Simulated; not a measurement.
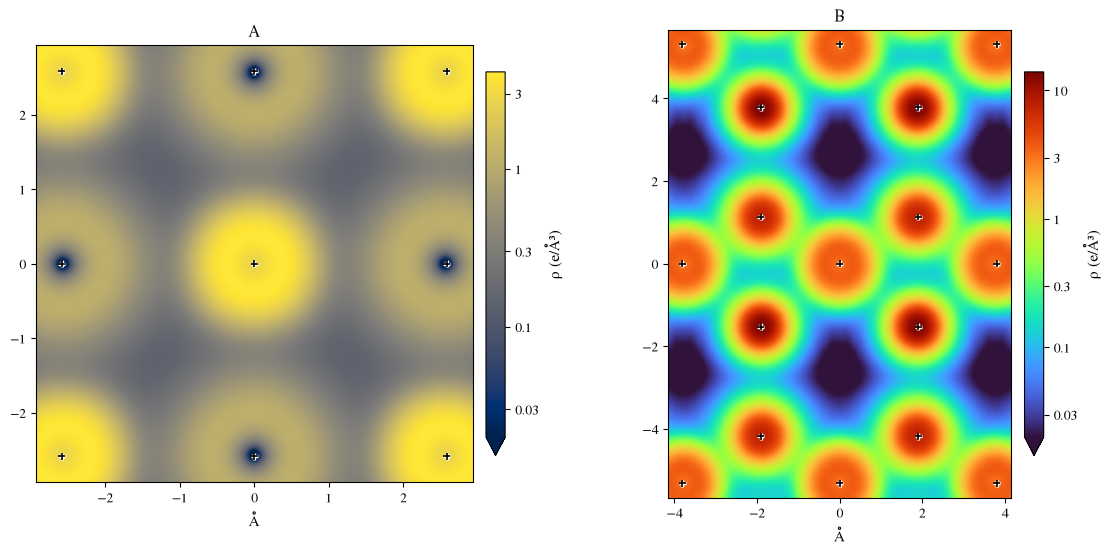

The valence electron density of 2 systems, each on a plane through atoms (crosses mark nuclei in the plane).

The calculation used an electronic-structure code, DFT PBEsol, scalar-relativistic, plane waves, PAW.

System 1: ZrS, the (001) plane of the conventional cell. Space group Fm-3m.

System 2: YOF, the (010) plane of the conventional cell. Space group P4/nmm; a structure from a database of computed crystals, not necessarily the ambient phase; changed on purpose from its base cell (strain along c alone, the other axes held, atoms relaxed: -2.0 %); computed pressure about 3 GPa in this cell.

```
Y O F
1.0
     3.81087    0.00000    0.00000
     0.00000    3.81087    0.00000
     0.00000    0.00000    5.31301
Y O F
2 2 2
Direct
  0.50000 0.00000 0.71247
  0.00000 0.50000 0.28753
  0.00000 0.00000 0.50000
  0.50000 0.50000 0.50000
  0.50000 0.50000 0.00000
  0.00000 0.00000 0.00000
```

> Which map belongs to which system?

Panel A is system 1, ZrS: the plane holds Zr and S. Zr–S (2.58 Å): ρ is about 0.36 e/Å³ halfway. Panel B is system 2, YOF: the plane holds Y, O and F. Y–O (2.21 Å): ρ is about 0.51 e/Å³ halfway.

Wall times: PBEsol relaxation (6 atoms), 14 s on one thread of Intel Xeon at 2.7 GHz; PBEsol single point (8 atoms), 15 s on one thread of Intel Xeon 6975P-C (Granite Rapids). The times give a sense of scale, and aren't a controlled comparison. The hosts were shared, and the program was a development build.
